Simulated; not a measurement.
Consider Si (slab).

The calculation's input:

```
crystal:
  lattice:
    - [3.8417168293, 0.0, 0.0]
    - [0.0, 6.6540487366, 0.0]
    - [0.0, 0.0, 32.6862489886]
  atoms:
    - { symbol: Si, position: [-0.0009211334, 0.2556739854, 0.2339235512] }
    - { symbol: Si, position: [0.4988742027, 0.7485729312, 0.2730219969] }
    - { symbol: Si, position: [0.4990722261, 0.407066814, 0.2573526037] }
    - { symbol: Si, position: [-0.001129587, -0.0482773874, 0.2711463537] }
    - { symbol: Si, position: [0.4991334476, 0.6220815396, 0.3418057508] }
    - { symbol: Si, position: [-0.0010320338, 0.0826671059, 0.3380033394] }
    - { symbol: Si, position: [-0.0008692387, 0.7689032885, 0.3708530168] }
    - { symbol: Si, position: [0.4989627788, 0.2702426443, 0.3538203172] }
    - { symbol: Si, position: [-0.0011551401, 0.7606964317, 0.4420189031] }
    - { symbol: Si, position: [0.4989503983, 0.2634132748, 0.4278277561] }
    - { symbol: Si, position: [0.4988740187, 0.9479931496, 0.4626267121] }
    - { symbol: Si, position: [-0.0010357151, 0.4097483799, 0.4590142084] }
basis:
  ecutwfc: 420
kpoints:
  mp_grid: { grid: [9, 5, 1] }
hamiltonian:
  xc: pbesol
scf:
  occupations: { method: gaussian, width: 0.1 }
output:
  forces: true
  stress: true
  eigenvalues: true
  write_density: true
  write_potential: true
  elf: true
  volumetric_format: npy
efield:
  axis: 3
  dipole_correction: true
  ramp_width: 0.04
```

Launched as:

```sh
dft run input.yaml --threads 4 --pin off --max-ram 10240MiB --backend cpu --events-out ev --progress --plain --runs-dir out
```

Not relaxed (largest force component 1.2 eV/Å).

Method: DFT PBEsol, scalar-relativistic, plane waves, PAW.

> Predict the valence pseudo-density and electron localisation function between the atoms.

Si–Si (2.42 Å): ρ is about 0.5 e/Å³ halfway; the ELF peaks at about 0.95 between the atoms.

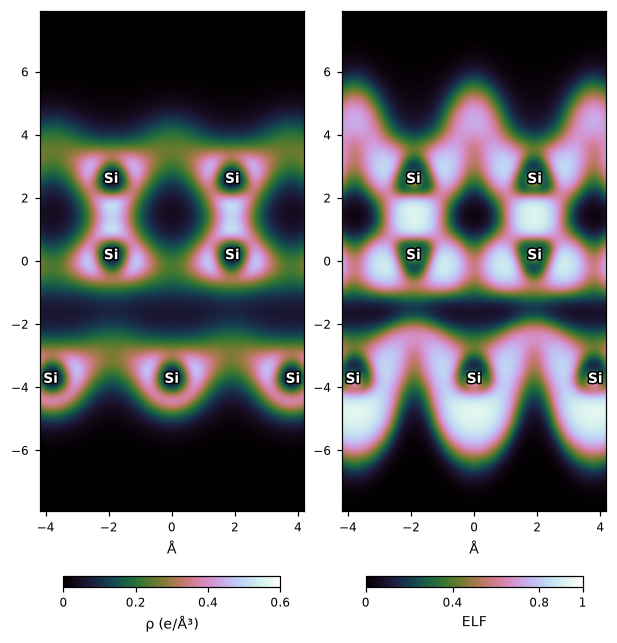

Computed valence pseudo-density and electron localisation function on the (010) plane of the calculation cell, a cut from vacuum to vacuum, in this order. 

Timing: the PBEsol single point behind this (12 atoms in its input) took 17 s of wall time on 4 threads of Intel Xeon Platinum 8488C (Sapphire Rapids), with a peak memory of 1.4 GiB. The host was shared, so the time is rough. The program was a development build.
